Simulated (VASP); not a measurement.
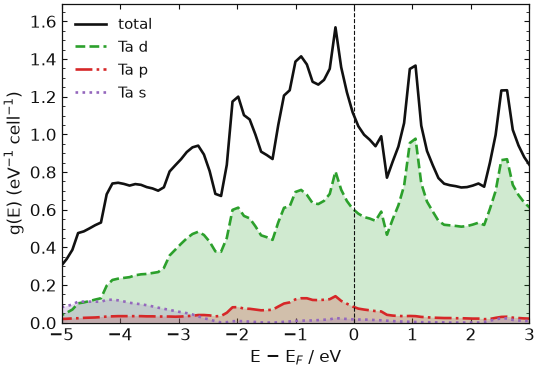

Density of states. Energies are counted from the Fermi level. The partial curves are projected inside the PAW spheres; the rest of the total lies in parts that aren't drawn and between the spheres.

This input was run:

POSCAR:
```
Ta
1.0
    0.0000000000      2.1100000000      2.1100000000
    2.1100000000      0.0000000000      2.1100000000
    2.1100000000      2.1100000000      0.0000000000
Ta
1
Direct
    0.0000000000      0.0000000000      0.0000000000
```

INCAR.step1:
```
  ALGO = Normal
  EDIFF = 1E-7
  ENCUT = 520
  GGA = RP
  ISIF = 2
  ISMEAR = -1
  IVDW = 11
  LASPH = T
  LCHARG = T
  LDAU = T
  LDAUJ = 0
  LDAUL = 2
  LDAUPRINT = 1
  LDAUTYPE = 2
  LDAUU = 3.5
  LMAXMIX = 4
  LREAL = F
  LWAVE = F
  NELM = 100
  PREC = Accurate
  SIGMA = 0.05
```

KPOINTS.step1:
```
k-points
0
Gamma
  11 11 11
```

INCAR.step2:
```
  ALGO = Normal
  EDIFF = 1E-7
  ENCUT = 520
  GGA = RP
  ICHARG = 11
  ISIF = 2
  ISMEAR = -5
  IVDW = 11
  LASPH = T
  LCHARG = F
  LDAU = T
  LDAUJ = 0
  LDAUL = 2
  LDAUPRINT = 1
  LDAUTYPE = 2
  LDAUU = 3.5
  LMAXMIX = 4
  LORBIT = 11
  LREAL = F
  LWAVE = F
  NEDOS = 2001
  NELM = 100
  PREC = Accurate
  SIGMA = 0.05
```

KPOINTS.step2:
```
k-points
0
Gamma
  17 17 17
```

System: fcc Ta, space group Fm-3m (No. 225), 1 atom in the primitive cell.

Method: RPBE with D3 dispersion, Ta d U = 3.5 eV, VASP PAW PBE potentials, release 64 (Ta_pv), no spin polarisation, no spin-orbit coupling, 11×11×11 k mesh in the self-consistent step, 520 eV cutoff, Fermi-Dirac smearing of 0.05 eV (VASP).

What is the density of states at the Fermi level?

It is a metal. The density of states at the Fermi level is about 1.1 per eV and cell (mean within 0.25 eV).

Which states dominate at the Fermi level?

By projected weight, the states within 0.3 eV of the Fermi level are Ta d (85 %) and Ta p (12 %).

The density of states was taken on a 17×17×17 mesh. The PAW data sets were made with another functional. Spin-orbit coupling is left out, which matters for Ta. This isn't the form of Ta at room conditions, which is bcc.

Cost: the VASP run behind this needed 14 s of wall time on one MPI rank of AMD EPYC 9R45 (Zen 5). Command: `mpirun -np 1 vasp_std > vasp.out`. The host was shared with other jobs, which can slow a run.
